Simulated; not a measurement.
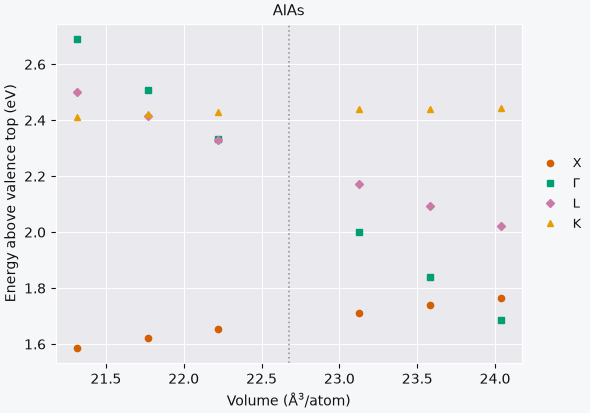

Lowest conduction level at each named k point, counted from the valence-band top at Γ. One run is left out (dotted line).

System: zincblende AlAs, space group F-43m, 2 atoms in the primitive cell. The cell is scaled uniformly. Computed with an electronic-structure code: exchange-only PBE, built-in PAW, no spin polarisation, no spin-orbit coupling, 8×8×8 k mesh, 420 eV cutoff, Fermi-Dirac smearing of 0.05 eV.

```
       volume  X (eV)  Γ (eV)  L (eV)  K (eV)  pressure (GPa)
21.31 Å³/atom    1.59    2.69    2.50    2.41            16.5
21.77 Å³/atom    1.62    2.51    2.41    2.42            14.3
22.22 Å³/atom    1.65    2.33    2.33    2.43            12.2
23.13 Å³/atom    1.71    2.00    2.17    2.44             8.6
23.58 Å³/atom    1.74    1.84    2.09    2.44             7.1
24.04 Å³/atom    1.76    1.69    2.02    2.44             5.7
```

What does the missing run, at 22.67 Å³/atom, give?

Fits through the other points against the logarithm of the volume give 1.68 eV at X, 2.17 eV at Γ, 2.25 eV at L and 2.43 eV at K (straight lines). The run itself gives 1.68, 2.16, 2.25 and 2.44 eV, within 0.01 eV of the estimates.

Does the lowest of these conduction levels change place?

Going by straight lines between the points, the lowest is the one at X up to about 23.84 Å³/atom and the one at Γ beyond. With the valence top at Γ, the lowest of these transitions turns from indirect to direct near 23.84 Å³/atom.

What are the deformation potentials dE/d ln V?

Straight lines against ln V have slopes of +1.5 eV at X, −8.4 eV at Γ, −4.0 eV at L and +0.2 eV at K.

Spin-orbit coupling is left out, which matters for As. The PAW data sets were made with another functional. LDA, GGA and most meta-GGA functionals understate gaps.

Timing: 7 timed runs behind this (inputs of 2 atoms) needed 0.5 to 0.63 s of wall time each (median 0.51 s), on 2 threads of Intel Xeon Platinum 8581C (Emerald Rapids). Launch command: `dft run input.yaml --threads 2 --pin off --max-ram 5120MiB --backend cpu --events-out ev --progress --plain --runs-dir out`. The hosts were shared, so the times are rough. The program was a development build.
